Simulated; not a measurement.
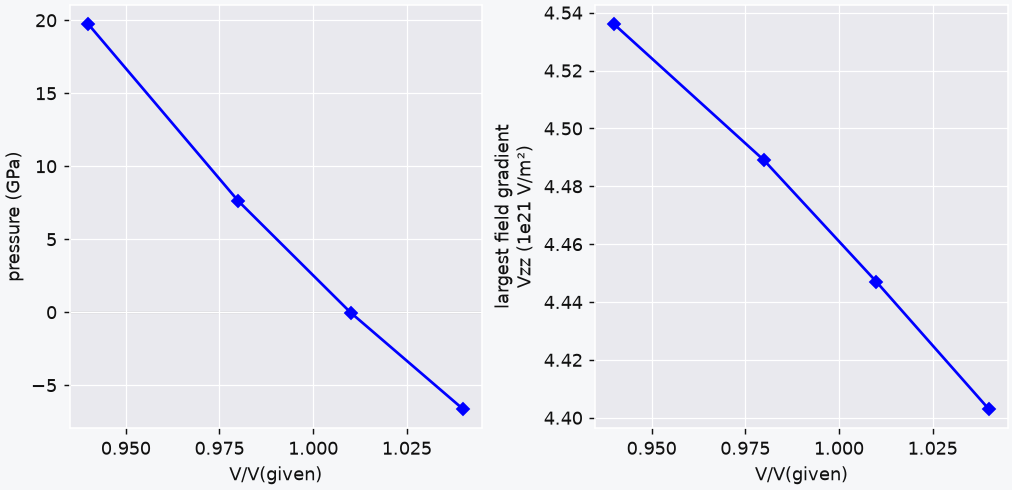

**Figure.** Pressure and largest field gradient Vzz against V/V(given) for ZrB₂, space group P6/mmm (No. 191).

V(given) is 10.18 Å³/atom.

The pressure falls from 19.7 GPa at V/V(given) 0.94 to −6.6 GPa at 1.04, and changes sign near 1.01. The largest field gradient Vzz falls from 4.536 1e21 V/m² at V/V(given) 0.94 to 4.403 1e21 V/m² at 1.04.

Method: periodic Kohn-Sham DFT of a crystal at fixed atoms, scaled to the stated factor times the given cell; pressure positive in compression. Level: PBE.

- method: frozen-core PAW
- relativity: scalar
- k mesh: 12×12×9
- occupations: Fermi–Dirac
- smearing width: 0.05 eV
- wave cutoff: 420 eV
- PAW set: soft_2

Cell as given: a = 3.165 Å, b = 3.165 Å, c = 3.520 Å, α = 90.00°, β = 90.00°, γ = 120.00°; 3 atoms.

Limits of the calculation: no gap: field gradients move with the k mesh; the atomic fractions, and in a volume scan the shape, are frozen while scaling, which makes layered, chain and framework solids too stiff.

Cost: 4 timed runs behind this (inputs of 3 atoms) took 2.1 to 3.2 s of wall time each, on one thread of Intel Xeon 6975P-C (Granite Rapids). The hosts were shared with other jobs. The program was a development build.
